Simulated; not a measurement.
**Geometry relaxation of Ti₆O (part 1 of 2)**

- system: Ti₆O (slab, 7 atoms in the cell)
- method: DFT PBEsol, scalar-relativistic, plane waves, PAW, PAW set soft_1, no spin polarisation

The structure derives from an entry of the Crystallography Open Database. The input holds or restrains some coordinates.

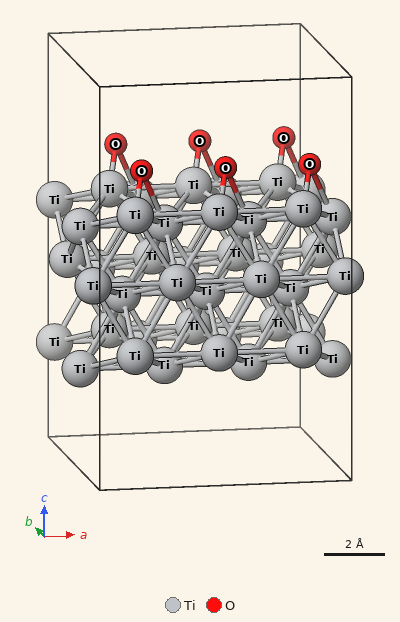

Fig. 1: The starting structure (ball-and-stick view of the 3 × 2 repeat of the cell, with the vacuum cut short, seen slightly off an axis). An atom can appear more than once, as a periodic image.

### Results in brief

| quantity | value |
| --- | --- |
| outcome | converged under the restraints of the input |
| electrons treated | 78 |
| free energy | −15402.4933 eV |
| work function, top face | 4.65 eV |
| work function, bottom face | 3.82 eV |
| Fermi energy | 2.559 eV |
| gap on the k-point mesh | none (metallic) |
| final volume | 282.31 Å³ |
| work function (upper face) | 4.65 eV |
| largest force (length of the vector) at the end, held atoms and coordinates included | 2.974 eV/Å |
| hardware | 2 threads of Arm Neoverse V1, 24 GiB of memory available, shared host |
| wall time | 2 min (CPU time 4 min) |
| peak memory | 0.63 GiB |

### Notes

The program warns: the PAW datasets were made with another functional.

### The input
```yaml
crystal:
  lattice:
    - [2.8999670177, 0.0, 0.0]
    - [0.0, 4.5905806278, 0.0]
    - [0.0, 0.0, 21.2062529549]
  atoms:
    - { symbol: Ti, position: [0.0, 0.75, 0.1886236106] }
    - { symbol: Ti, position: [0.5, 0.25, 0.2281000977] }
    - { symbol: Ti, position: [0.5, 0.75, 0.3070530716] }
    - { symbol: Ti, position: [0.0, 0.25, 0.3454090437] }
    - { symbol: Ti, position: [0.0, 0.75, 0.4205530428] }
    - { symbol: Ti, position: [0.5, 0.25, 0.4577071195] }
    - { symbol: O, position: [0.6666666667, 0.55, 0.5161804388] }
basis:
  ecutwfc: 420
kpoints:
  mp_grid: { grid: [9, 6, 1] }
hamiltonian:
  xc: pbesol
  pseudopotentials: { kind: paw, paw: { folder: soft_1 } }
scf:
  occupations: { method: gaussian, width: 0.1 }
output:
  forces: true
  eigenvalues: true
relax:
  adjacent_minimum: "off"
  f_tol: 0.025
  max_steps: 16
  constraints: [{ sites: [0, 1, 2, 3, 4, 5] }, { sites: [6], fix: xy }]
efield:
  axis: 3
  dipole_correction: true
  ramp_width: 0.04
```

Launched with:
```bash
dft run input.yaml --threads 2 --pin off --max-ram 6144MiB --backend cpu --events-out ev --progress --plain --runs-dir out
```

### Output
```
Warning: [file] the record states the generating functional pbe (its physics header spells it `PBE`), which answers neither for hamiltonian.xc's functional nor for the pbesol family's — results may be inconsistent (PPs are generated against a specific XC)
Warning: [file] the record states the generating functional pbe (its physics header spells it `PBE`), which answers neither for hamiltonian.xc's functional nor for the pbesol family's — results may be inconsistent (PPs are generated against a specific XC)
Engine: dft, aarch64-unknown-linux-gnu
Pseudopotentials: kind: paw
Pseudopotential: Ti, paw, valence charge 12, recommended cutoff 420 eV (normal), [file]
Pseudopotential: O, paw, valence charge 6, recommended cutoff 420 eV (normal), [file]
Functional definition: PBEsol
  exchange = pbesol_x
  correlation = pbesol_c
Crystal: 7 atoms, lattice volume = 282.309 Å³
Basis set: ecut = 420 eV, 5481 PW (Γ), exchange–correlation on 40×64×288 points (8 copies of the dense FFT grid, shifted against one another)
Bands: 47, of which v1, the nominal top of the filled ones, is band 39 counted from 1 (38 counted from 0)
Symmetry: 1 space group operations
Space group: P1 (ITA 1), of the structure as read, at distance tolerance 6.6e-5 Å
k-points: 28 of 54 (time reversal used)
Non-local potential: Ti, projectors of the file, l = 0: 3, l = 1: 2, l = 2: 3, l = 3: 1
Non-local potential: O, projectors of the file, l = 0: 2, l = 1: 2, l = 2: 1
PAW form: soft (Blöchl's): semilocal exchange-correlation on the pseudo side does not see the compensation charge
PAW frozen core: Ti, regenerated for the run's functional, and the local potential with it (the file was generated under x = pbe(κ = 0.804, μ = 0.2195149727645171), c = pbe(β = 0.06672455060314922))
PAW frozen core: O, regenerated for the run's functional, and the local potential with it (the file was generated under x = pbe(κ = 0.804, μ = 0.2195149727645171), c = pbe(β = 0.06672455060314922))
PAW one-centre angular grid: Ti, 590 points (default); XC on 64 Gauss nodes
PAW one-centre angular grid: O, 110 points (default); XC on 64 Gauss nodes
Initial density: superposition of atomic densities (neutral atoms: chi_scale 0, normalization atom)
Initial wavefunctions: pseudopotential atomic-orbital guess
Functional: x = pbesol(κ = 0.804, μ = 0.12345679012345678), c = pbesol(β = 0.046)
SCF iter   1: F=—  HF=-15407.198313 eV  |F-HF|=—  |Δ(HF+E_count)|=         —  Δρ=6.76e-2  dr2=6.91e1  ethr=3.10e-3  p=-0.000 e·Å  D=-2.43e-7 V/Å  ΔV_dip=0.00 eV  dr2_dipole=1.02e1  V_vac-E_F(+/−)=8.39/8.39 eV  ⟨swp⟩=10.0  Hψ=6873  notcnv=0
efield: sawtooth ramp at fractional position 0.8324 (placed from the atoms, in the widest stretch of the axis that holds none; the zero of the levels goes with the place), width 0.0400; the density the first Hamiltonian is built on has a dipole p = -0.000 e·Å; the dipole correction subtracts the counter field D = -2.43e-7 V/Å, which shifts the + side's vacuum level by +0.00 eV against the − side's; the planar-averaged density in the ramp window peaks in size at 1.3e-6 e/Å³
preconditioner: auto → LDOS  [metal: Δε(μ)=0.003 eV  Ē_g=3.184 eV  σ=0.100 eV  W_gap=0.02  n_scr=42 (ndim 8)  ℏωp=11.7 eV  f_vac=0.527  D(μ)=8.93/eV (n_scr^D=56)  β→1.0]
SCF iter   2: F=—  HF=-15406.594536 eV  |F-HF|=—  |Δ(HF+E_count)|=   6.04e-1  Δρ=8.37e-2  dr2=1.30e2  ethr=3.10e-3  p=-0.453 e·Å  D=-2.90e-1 V/Å  ΔV_dip=6.15 eV  dr2_dipole=5.18e1  V_vac-E_F(+/−)=6.43/0.28 eV  ⟨swp⟩=9.1  Hψ=5457  notcnv=0  defer=41  recentre
SCF iter   3: F=—  HF=-15402.001556 eV  |F-HF|=—  |Δ(HF+E_count)|=    4.59e0  Δρ=2.38e-2  dr2=9.08e0  ethr=3.10e-3  p=-0.063 e·Å  D=-4.01e-2 V/Å  ΔV_dip=0.85 eV  dr2_dipole=2.84e0  V_vac-E_F(+/−)=6.82/5.97 eV  ⟨swp⟩=8.5  Hψ=5042  notcnv=0  defer=36
SCF iter   4: F=—  HF=-15401.425121 eV  |F-HF|=—  |Δ(HF+E_count)|=   5.76e-1  Δρ=6.68e-3  dr2=4.89e-1  ethr=3.10e-3  p=-0.142 e·Å  D=-9.08e-2 V/Å  ΔV_dip=1.92 eV  dr2_dipole=1.95e-1  V_vac-E_F(+/−)=6.54/4.62 eV  ⟨swp⟩=4.5  Hψ=2314  notcnv=0  defer=28
SCF iter   5: F=—  HF=-15401.397389 eV  |F-HF|=—  |Δ(HF+E_count)|=   2.77e-2  Δρ=2.46e-3  dr2=1.20e-1  ethr=6.27e-4  p=-0.188 e·Å  D=-1.21e-1 V/Å  ΔV_dip=2.56 eV  dr2_dipole=3.69e-2  V_vac-E_F(+/−)=6.57/4.01 eV  ⟨swp⟩=4.7  Hψ=2148  notcnv=0  defer=35
SCF iter   6: F=—  HF=-15401.396850 eV  |F-HF|=—  |Δ(HF+E_count)|=   5.39e-4  Δρ=1.88e-3  dr2=5.55e-2  ethr=1.54e-4  p=-0.196 e·Å  D=-1.26e-1 V/Å  ΔV_dip=2.67 eV  dr2_dipole=2.37e-2  V_vac-E_F(+/−)=6.56/3.89 eV  ⟨swp⟩=2.1  Hψ=1825  notcnv=0  defer=27
SCF iter   7: F=—  HF=-15401.395426 eV  |F-HF|=—  |Δ(HF+E_count)|=   1.42e-3  Δρ=5.80e-4  dr2=3.96e-3  ethr=7.11e-5  p=-0.194 e·Å  D=-1.25e-1 V/Å  ΔV_dip=2.64 eV  dr2_dipole=1.14e-3  V_vac-E_F(+/−)=6.52/3.88 eV  ⟨swp⟩=1.7  Hψ=1396  notcnv=0  defer=27
SCF iter   8: F=—  HF=-15401.395663 eV  |F-HF|=—  |Δ(HF+E_count)|=   2.37e-4  Δρ=1.98e-4  dr2=3.22e-4  ethr=5.08e-6  p=-0.194 e·Å  D=-1.24e-1 V/Å  ΔV_dip=2.64 eV  dr2_dipole=8.99e-5  V_vac-E_F(+/−)=6.51/3.88 eV  ⟨swp⟩=2.2  Hψ=1732  notcnv=0  defer=27
SCF iter   9: F=—  HF=-15401.395729 eV  |F-HF|=—  |Δ(HF+E_count)|=   6.56e-5  Δρ=1.32e-4  dr2=9.59e-5  ethr=4.12e-7  p=-0.196 e·Å  D=-1.25e-1 V/Å  ΔV_dip=2.66 eV  dr2_dipole=4.38e-5  V_vac-E_F(+/−)=6.51/3.85 eV  ⟨swp⟩=2.4  Hψ=1790  notcnv=0  defer=27
SCF iter  10: F=-15401.395729 eV  HF=-15401.395732 eV  |F-HF|=3.03e-6  |Δ(HF+E_count)|=   2.98e-6  Δρ=4.55e-5  dr2=1.00e-5  ethr=2.00e-8  p=-0.197 e·Å  D=-1.26e-1 V/Å  ΔV_dip=2.68 eV  dr2_dipole=1.18e-6  V_vac-E_F(+/−)=6.51/3.83 eV  ⟨swp⟩=17.8  Hψ=8197  notcnv=0
SCF 1 converged in 10 iterations: F = -15401.395729 eV  dr2 = 1.00e-5
  greatest PAW one-centre occupation: 0.999 electrons in one spin orbital (limit 2), on the Ti atom at site 1 (counted from 0), in its partial waves of l = 0
relax step   1: F+E_penalty+E_count = -15401.39572858 eV  Δ(F+E_penalty+E_count) = +0.000e0 eV  max|allowed force component| = 4.516e0 eV/Å  Δτ_max = 0.0000 Å  (10 SCF iters, dr2 threshold 1.56e-5 eV, accepted)
Initial density: handed on by an earlier stage of this run
Initial wavefunctions: those handed on with the density
iter 1 solved again at ethr=2.42e-4 eV; its pass at ethr=3.10e-3 eV (dr2=1.89e-1 eV) is discarded
SCF iter   1: F=—  HF=-15402.190666 eV  |F-HF|=—  |Δ(HF+E_count)|=         —  Δρ=8.19e-3  dr2=1.85e-1  ethr=2.42e-4  p=-0.197 e·Å  D=-1.26e-1 V/Å  ΔV_dip=2.68 eV  dr2_dipole=1.91e-2  V_vac-E_F(+/−)=6.51/3.83 eV  ⟨swp⟩=2.0  Hψ=4471  notcnv=0  defer=21
efield: sawtooth ramp at fractional position 0.8324 (handed on by an earlier solve), width 0.0400; the density the first Hamiltonian is built on has a dipole p = -0.197 e·Å; the dipole correction subtracts the counter field D = -1.26e-1 V/Å, which shifts the + side's vacuum level by +2.68 eV against the − side's; the planar-averaged density in the ramp window peaks in size at 3.6e-6 e/Å³
preconditioner: auto → LDOS  [metal: Δε(μ)=0.011 eV  Ē_g=3.739 eV  σ=0.100 eV  W_gap=0.06  n_scr=42 (ndim 8)  ℏωp=12.1 eV  f_vac=0.552  D(μ)=9.98/eV (n_scr^D=64)  β→1.0]
SCF iter   2: F=—  HF=-15402.151580 eV  |F-HF|=—  |Δ(HF+E_count)|=   3.91e-2  Δρ=3.94e-3  dr2=7.26e-2  ethr=2.37e-4  p=-0.109 e·Å  D=-6.99e-2 V/Å  ΔV_dip=1.48 eV  dr2_dipole=1.01e-2  V_vac-E_F(+/−)=5.31/3.83 eV  ⟨swp⟩=3.0  Hψ=2310  notcnv=0  defer=21
SCF iter   3: F=—  HF=-15402.132810 eV  |F-HF|=—  |Δ(HF+E_count)|=   1.88e-2  Δρ=7.49e-4  dr2=3.23e-3  ethr=9.30e-5  p=-0.139 e·Å  D=-8.89e-2 V/Å  ΔV_dip=1.89 eV  dr2_dipole=9.49e-5  V_vac-E_F(+/−)=5.71/3.83 eV  ⟨swp⟩=2.9  Hψ=2352  notcnv=0  defer=21
SCF iter   4: F=—  HF=-15402.132377 eV  |F-HF|=—  |Δ(HF+E_count)|=   4.33e-4  Δρ=2.68e-4  dr2=3.93e-4  ethr=4.14e-6  p=-0.136 e·Å  D=-8.74e-2 V/Å  ΔV_dip=1.85 eV  dr2_dipole=7.58e-5  V_vac-E_F(+/−)=5.68/3.82 eV  ⟨swp⟩=3.0  Hψ=2366  notcnv=0  defer=21
SCF iter   5: F=—  HF=-15402.132359 eV  |F-HF|=—  |Δ(HF+E_count)|=   1.78e-5  Δρ=1.01e-4  dr2=4.45e-5  ethr=1.28e-7  p=-0.136 e·Å  D=-8.72e-2 V/Å  ΔV_dip=1.85 eV  dr2_dipole=5.16e-6  V_vac-E_F(+/−)=5.67/3.82 eV  ⟨swp⟩=12.5  Hψ=6680  notcnv=0
SCF iter   6: F=-15402.132362 eV  HF=-15402.132362 eV  |F-HF|=6.27e-8  |Δ(HF+E_count)|=   3.20e-6  Δρ=2.71e-5  dr2=2.36e-6  ethr=5.71e-8  p=-0.136 e·Å  D=-8.71e-2 V/Å  ΔV_dip=1.85 eV  dr2_dipole=3.63e-7  V_vac-E_F(+/−)=5.67/3.82 eV  ⟨swp⟩=6.6  Hψ=4538  notcnv=0
SCF 2 converged in 6 iterations: F = -15402.132362 eV  dr2 = 2.36e-6
relax step   2: F+E_penalty+E_count = -15402.13236205 eV  Δ(F+E_penalty+E_count) = -7.366e-1 eV  max|allowed force component| = 2.905e0 eV/Å  Δτ_max = 0.1950 Å  (6 SCF iters, dr2 threshold 1.00e-4 eV, accepted)
SCF iter   1: F=—  HF=-15402.560253 eV  |F-HF|=—  |Δ(HF+E_count)|=         —  Δρ=8.00e-3  dr2=2.53e-1  ethr=2.37e-3  p=-0.136 e·Å  D=-8.71e-2 V/Å  ΔV_dip=1.85 eV  dr2_dipole=2.12e-2  V_vac-E_F(+/−)=5.67/3.83 eV  ⟨swp⟩=4.1  Hψ=3408  notcnv=0  defer=24
efield: sawtooth ramp at fractional position 0.8324 (handed on by an earlier solve), width 0.0400; the density the first Hamiltonian is built on has a dipole p = -0.136 e·Å; the dipole correction subtracts the counter field D = -8.71e-2 V/Å, which shifts the + side's vacuum level by +1.85 eV against the − side's; the planar-averaged density in the ramp window peaks in size at 3.4e-6 e/Å³
preconditioner: auto → LDOS  [metal: Δε(μ)=0.015 eV  Ē_g=2.921 eV  σ=0.100 eV  W_gap=0.08  n_scr=42 (ndim 8)  ℏωp=11.7 eV  f_vac=0.556  D(μ)=9.69/eV (n_scr^D=64)  β→1.0]
SCF iter   2: F=—  HF=-15402.514667 eV  |F-HF|=—  |Δ(HF+E_count)|=   4.56e-2  Δρ=4.52e-3  dr2=1.80e-1  ethr=3.24e-4  p=-0.041 e·Å  D=-2.63e-2 V/Å  ΔV_dip=0.56 eV  dr2_dipole=4.80e-2  V_vac-E_F(+/−)=4.38/3.82 eV  ⟨swp⟩=3.4  Hψ=2982  notcnv=0  defer=28
SCF iter   3: F=—  HF=-15402.481792 eV  |F-HF|=—  |Δ(HF+E_count)|=   3.29e-2  Δρ=1.10e-3  dr2=8.80e-3  ethr=2.31e-4  p=-0.077 e·Å  D=-4.93e-2 V/Å  ΔV_dip=1.05 eV  dr2_dipole=1.08e-3  V_vac-E_F(+/−)=4.87/3.82 eV  ⟨swp⟩=2.2  Hψ=1916  notcnv=0  defer=28
SCF iter   4: F=—  HF=-15402.481457 eV  |F-HF|=—  |Δ(HF+E_count)|=   3.35e-4  Δρ=6.18e-4  dr2=2.12e-3  ethr=1.13e-5  p=-0.074 e·Å  D=-4.73e-2 V/Å  ΔV_dip=1.00 eV  dr2_dipole=4.96e-4  V_vac-E_F(+/−)=4.82/3.82 eV  ⟨swp⟩=3.0  Hψ=2258  notcnv=0  defer=28
SCF iter   5: F=—  HF=-15402.481269 eV  |F-HF|=—  |Δ(HF+E_count)|=   1.88e-4  Δρ=1.59e-4  dr2=7.63e-5  ethr=2.72e-6  p=-0.074 e·Å  D=-4.72e-2 V/Å  ΔV_dip=1.00 eV  dr2_dipole=7.07e-6  V_vac-E_F(+/−)=4.82/3.82 eV  ⟨swp⟩=2.0  Hψ=1657  notcnv=0  defer=28
SCF iter   6: F=-15402.481265 eV  HF=-15402.481264 eV  |F-HF|=1.16e-6  |Δ(HF+E_count)|=   5.15e-6  Δρ=3.58e-5  dr2=4.04e-6  ethr=9.78e-8  p=-0.074 e·Å  D=-4.73e-2 V/Å  ΔV_dip=1.00 eV  dr2_dipole=1.21e-7  V_vac-E_F(+/−)=4.82/3.82 eV  ⟨swp⟩=15.4  Hψ=6239  notcnv=0
SCF 3 converged in 6 iterations: F = -15402.481265 eV  dr2 = 4.04e-6
relax step   3: F+E_penalty+E_count = -15402.48126517 eV  Δ(F+E_penalty+E_count) = -3.489e-1 eV  max|allowed force component| = 5.704e-1 eV/Å  Δτ_max = 0.1950 Å  (6 SCF iters, dr2 threshold 1.00e-4 eV, accepted)
SCF iter   1: F=—  HF=-15402.498861 eV  |F-HF|=—  |Δ(HF+E_count)|=         —  Δρ=2.26e-3  dr2=2.30e-2  ethr=2.13e-4  p=-0.074 e·Å  D=-4.73e-2 V/Å  ΔV_dip=1.00 eV  dr2_dipole=6.34e-4  V_vac-E_F(+/−)=4.82/3.82 eV  ⟨swp⟩=2.2  Hψ=2888  notcnv=0  defer=26
efield: sawtooth ramp at fractional position 0.8324 (handed on by an earlier solve), width 0.0400; the density the first Hamiltonian is built on has a dipole p = -0.074 e·Å; the dipole correction subtracts the counter field D = -4.73e-2 V/Å, which shifts the + side's vacuum level by +1.00 eV against the − side's; the planar-averaged density in the ramp window peaks in size at 3.7e-6 e/Å³
preconditioner: auto → LDOS  [metal: Δε(μ)=0.015 eV  Ē_g=2.991 eV  σ=0.100 eV  W_gap=0.09  n_scr=42 (ndim 8)  ℏωp=11.7 eV  f_vac=0.557  D(μ)=9.62/eV (n_scr^D=60)  β→1.0]
SCF iter   2: F=—  HF=-15402.495787 eV  |F-HF|=—  |Δ(HF+E_count)|=   3.07e-3  Δρ=1.63e-3  dr2=1.76e-2  ethr=2.94e-5  p=-0.051 e·Å  D=-3.25e-2 V/Å  ΔV_dip=0.69 eV  dr2_dipole=3.51e-3  V_vac-E_F(+/−)=4.51/3.82 eV  ⟨swp⟩=3.0  Hψ=2740  notcnv=0  defer=26
SCF iter   3: F=—  HF=-15402.492868 eV  |F-HF|=—  |Δ(HF+E_count)|=   2.92e-3  Δρ=4.59e-4  dr2=1.04e-3  ethr=2.25e-5  p=-0.060 e·Å  D=-3.82e-2 V/Å  ΔV_dip=0.81 eV  dr2_dipole=1.03e-4  V_vac-E_F(+/−)=4.63/3.82 eV  ⟨swp⟩=2.0  Hψ=1712  notcnv=0  defer=26
SCF iter   4: F=—  HF=-15402.492794 eV  |F-HF|=—  |Δ(HF+E_count)|=   7.40e-5  Δρ=1.90e-4  dr2=1.69e-4  ethr=1.33e-6  p=-0.059 e·Å  D=-3.79e-2 V/Å  ΔV_dip=0.80 eV  dr2_dipole=4.20e-5  V_vac-E_F(+/−)=4.62/3.82 eV  ⟨swp⟩=3.0  Hψ=1971  notcnv=0  defer=26
SCF iter   5: F=-15402.492767 eV  HF=-15402.492786 eV  |F-HF|=1.86e-5  |Δ(HF+E_count)|=   7.73e-6  Δρ=5.13e-5  dr2=1.78e-5  ethr=2.61e-8  p=-0.059 e·Å  D=-3.78e-2 V/Å  ΔV_dip=0.80 eV  dr2_dipole=5.20e-6  V_vac-E_F(+/−)=4.62/3.82 eV  ⟨swp⟩=12.1  Hψ=6377  notcnv=0
SCF 4 converged in 5 iterations: F = -15402.492767 eV  dr2 = 1.78e-5
relax step   4: F+E_penalty+E_count = -15402.49276725 eV  Δ(F+E_penalty+E_count) = -1.150e-2 eV  max|allowed force component| = 1.159e-1 eV/Å  Δτ_max = 0.0500 Å  (5 SCF iters, dr2 threshold 2.03e-5 eV, accepted)
```
